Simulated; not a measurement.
**Single-point calculation of Ir**

- system: Ir (2 atoms in the cell)
- method: DFT PBE+D3(BJ), scalar-relativistic, plane waves, PAW, no spin polarisation

The structure derives from a Materials Project entry.

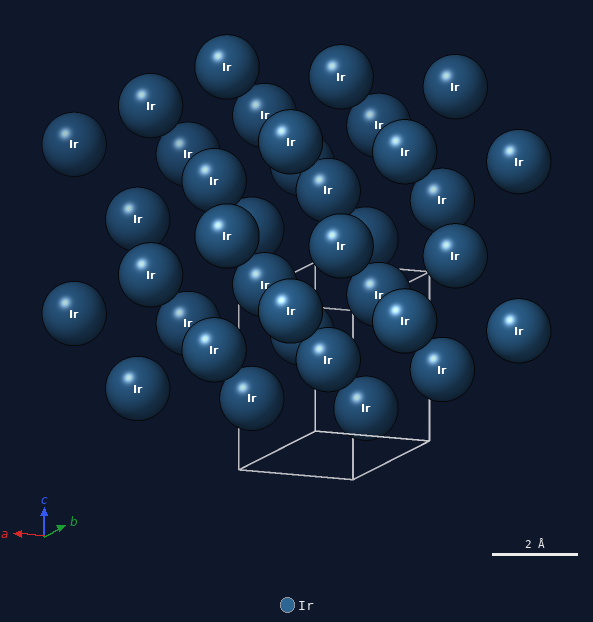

*The structure as given in the input (spheres-only view of the cell of the calculation, repeated 3 × 3 × 2, seen at an oblique angle).*

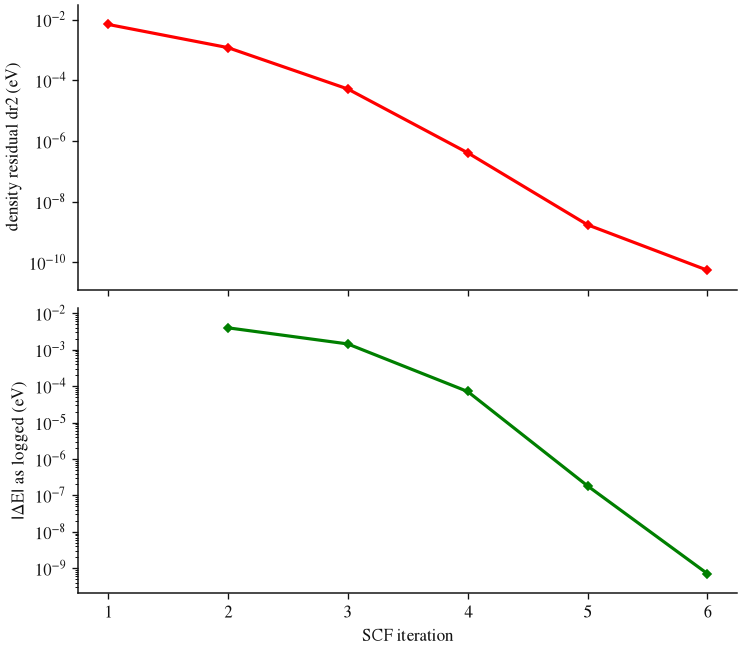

*Convergence of the self-consistent field: density residual dr2 and size of the energy change against the SCF iteration.*

The residual falls at every step.

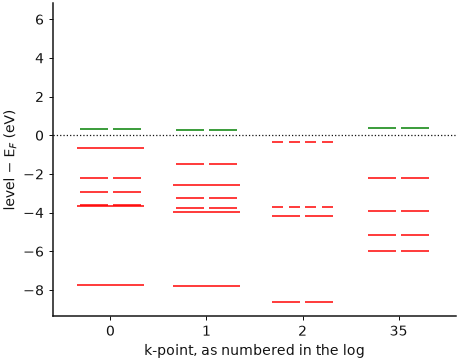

*Kohn–Sham levels near the Fermi level (dotted) at the few k-points that the log prints; levels within 0.02 eV of each other stand side by side.*

The system is metallic on the full mesh.

The input and output of the run follow.

Input
```yaml
crystal:
  lattice:
    - [2.7513778946, 0.0, 0.0]
    - [-1.3756889473, 2.3827631521, 0.0]
    - [0.0, 0.0, 4.46229]
  atoms:
    - { symbol: Ir, position: [0.66666667, 0.33333333, 0.75] }
    - { symbol: Ir, position: [0.33333333, 0.66666667, 0.25] }
basis:
  ecutwfc: 420
kpoints:
  mp_grid: { grid: [9, 9, 4] }
hamiltonian:
  xc: pbe
  dispersion: d3bj
scf:
  occupations: { method: gaussian, width: 0.1 }
output:
  forces: true
  stress: true
  eigenvalues: true
```

Output
```
Engine: dft, aarch64-unknown-linux-gnu
Pseudopotentials: kind: paw
Pseudopotential: Ir, paw, valence charge 17, recommended cutoff 420 eV (normal), Ir.paw
Functional definition: PBE
  parameter kappa = 0.804
  parameter beta = 0.06672455060314922
  exchange = pbe_x(kappa = kappa, mu = beta*pi^2/3)
  correlation = pbe_c(beta = beta)
Crystal: 2 atoms, lattice volume = 29.254 Å³
Basis set: ecut = 420 eV, 573 PW (Γ), exchange–correlation on 40×40×60 points (8 copies of the dense FFT grid, shifted against one another)
Bands: 21, of which v1, the nominal top of the filled ones, is band 17 counted from 1 (16 counted from 0)
Symmetry: 24 space group operations
Space group: P63/mmc (ITA 194), of the structure as read, at distance tolerance 3.1e-5 Å
k-points: 36 of 324
Non-local potential: Ir, projectors of the file, l = 0: 3, l = 1: 2, l = 2: 2, l = 3: 1
PAW form: soft (Blöchl's): semilocal exchange-correlation on the pseudo side does not see the compensation charge
PAW one-centre angular grid: Ir, 590 points (default); XC on 64 Gauss nodes
Initial density: superposition of atomic densities (neutral atoms: chi_scale 0, normalization atom), corrected by the library's trained network
Initial wavefunctions: pseudopotential atomic-orbital guess
Functional: x = pbe(κ = 0.804, μ = 0.2195149727645171), c = pbe(β = 0.06672455060314922)
SCF iter   1: F=—  HF=-23871.934824 eV  |F-HF|=—  |Δ(HF+E_count)|=         —  Δρ=8.65e-3  dr2=6.92e-3  ethr=1.77e-3  ⟨swp⟩=4.6  Hψ=2935  notcnv=0
preconditioner: auto → none  [insulator: Δε(μ)=0.141 eV  Ē_g=7.773 eV  σ=0.100 eV  W_gap=0.64  n_scr=8 (ndim 8)  ℏωp=29.1 eV  f_vac=0.000  D(μ)=1.31/eV (n_scr^D=10)  ε∞_Penn≈15.0]
SCF iter   2: F=—  HF=-23871.938816 eV  |F-HF|=—  |Δ(HF+E_count)|=   3.99e-3  Δρ=4.24e-3  dr2=1.19e-3  ethr=2.04e-5  ⟨swp⟩=2.1  Hψ=1334  notcnv=0
SCF iter   3: F=—  HF=-23871.940261 eV  |F-HF|=—  |Δ(HF+E_count)|=   1.44e-3  Δρ=7.63e-4  dr2=5.17e-5  ethr=3.49e-6  ⟨swp⟩=2.2  Hψ=974  notcnv=0
SCF iter   4: F=—  HF=-23871.940332 eV  |F-HF|=—  |Δ(HF+E_count)|=   7.13e-5  Δρ=6.47e-5  dr2=4.10e-7  ethr=1.52e-7  ⟨swp⟩=2.0  Hψ=1068  notcnv=0
iter 5 did not close the SCF: its close was put off for the readings that it lacked (scf_convergence_deferred on its scf_iter line)
SCF iter   5: F=-23871.940332 eV  HF=-23871.940332 eV  |F-HF|=4.15e-10  |Δ(HF+E_count)|=   1.83e-7  Δρ=4.14e-6  dr2=1.74e-9  ethr=1.21e-9  ⟨swp⟩=2.5  Hψ=1246  notcnv=0
SCF iter   6: F=-23871.940332 eV  HF=-23871.940332 eV  |F-HF|=1.46e-11  |Δ(HF+E_count)|=  7.13e-10  Δρ=9.60e-7  dr2=5.54e-11  ethr=5.12e-12  ⟨swp⟩=2.5  Hψ=2389  notcnv=0
SCF 1 converged in 6 iterations: F = -23871.940332 eV  dr2 = 5.54e-11
  greatest PAW one-centre occupation: 1.000 electrons in one spin orbital (limit 2), on the Ir atom at site 1 (counted from 0), in its partial waves of l = 0
SCF converged after 6 iterations
Free energy (F): -23871.940332 eV
Harris-Foulkes:  -23871.940332 eV  (|F-HF|=1.46e-11)
Internal energy: -23871.933799 eV  (E = F + TS)
E sigma→0 (E₀):  -23871.937065 eV
Entropy (-TS):   -0.006534 eV (-3.267 meV/atom)
Fermi energy:    24.790744 eV
--- Per-component energies (eV) ---
  E_band       = -195.337665
  E_kinetic    = 1244.441047
  E_local      = -2205.003764  (includes V_loc(G=0)·N_el)
  E_nonlocal   = 145.006638
  E_hartree    = 841.574642
  E_xc         = -535.387606
  E_vxc        = -599.455181  (∫ρ·V_xc dr)
  E_paw        = -18446.619507  (= ΣΔE_a)
  E_vpaw       = -463.475763  (= ΣTr[D̂ρ^β])
  E_aug_tail   = 0.000111  (compensation charges beyond the density's cutoff)
  E_ewald      = -4914.524980
  E_disp       = -1.420378  (pairwise vdW)
  E_smearing   = -0.006534  (= −TS)
  E_closure    = 0.000000  (closes the sum)
  Σ components = -23871.940332   (vs F -23871.940332, Δ=0.00e0)
--- Forces (eV/Å), atoms counted from 1 ---
  atom   1  Ir     0.00000000    -0.00000000     0.00000000
  atom   2  Ir     0.00000000     0.00000000     0.00000000
  max |Σ_I F_I| component: 9.25e-18 eV/Å
--- Stress (GPa, compression-positive) ---
      -10.072257       0.000000       0.000000
        0.000000     -10.072257       0.000000
        0.000000       0.000000     -10.163492
  P = ⅓ Tr σ = -10.1027 GPa (-101.027 kbar)
--- Band table (eV; the first three rows and the last of 36) ---
  k-point 0: bands = ["-67.9941", "-67.9359", "-25.2304", "-24.6115", "-24.6115", "-24.5170", "-24.5079", "-24.5079", "13.9885", "17.0269", "21.1129", "21.2131", "21.2131", "21.8386", "21.8386", "22.6022", "22.6022", "24.1211", "25.1398", "25.1398", "31.6599"]
  k-point 1: bands = ["-67.9856", "-67.9444", "-25.1293", "-24.6250", "-24.5964", "-24.5964", "-24.5231", "-24.5231", "14.6510", "17.0022", "20.8359", "21.0271", "21.0271", "21.5367", "21.5367", "22.2271", "23.2944", "23.2944", "25.0637", "25.0637", "34.6048"]
  k-point 2: bands = ["-67.9650", "-67.9650", "-24.8807", "-24.8807", "-24.5599", "-24.5599", "-24.5599", "-24.5599", "16.1838", "16.1838", "20.6420", "20.6420", "21.0955", "21.0955", "21.0955", "21.0955", "24.4246", "24.4246", "24.4246", "24.4246", "38.0218"]
  k-point 35: bands = ["-67.9242", "-67.9242", "-25.0763", "-25.0763", "-24.9249", "-24.9249", "-24.6472", "-24.6472", "18.8295", "18.8295", "19.6557", "19.6557", "20.8948", "20.8948", "22.5835", "22.5835", "25.1730", "25.1730", "31.8219", "31.8219", "32.4111"]
```

Summary

| quantity | value |
| --- | --- |
| outcome | converged |
| space group (tolerance 0.01 Å) | P6₃/mmc (194) |
| electrons treated | 34 |
| free energy | −23871.9403 eV |
| Fermi energy | 24.791 eV |
| gap on the k-point mesh | none (metallic) |
| pressure | −10.10 GPa |
| largest force (length of the vector) | under 0.001 eV/Å |
| hardware | 2 threads of an Arm (aarch64) CPU, shared host |
| wall time | 0.55 s (CPU time 0.96 s) |
| peak memory | 0.28 GiB |

Remarks

Spin–orbit coupling is left out, which matters for Ir. The cell is under a tension of 10.1 GPa at this level, so it is not at its volume of zero pressure.
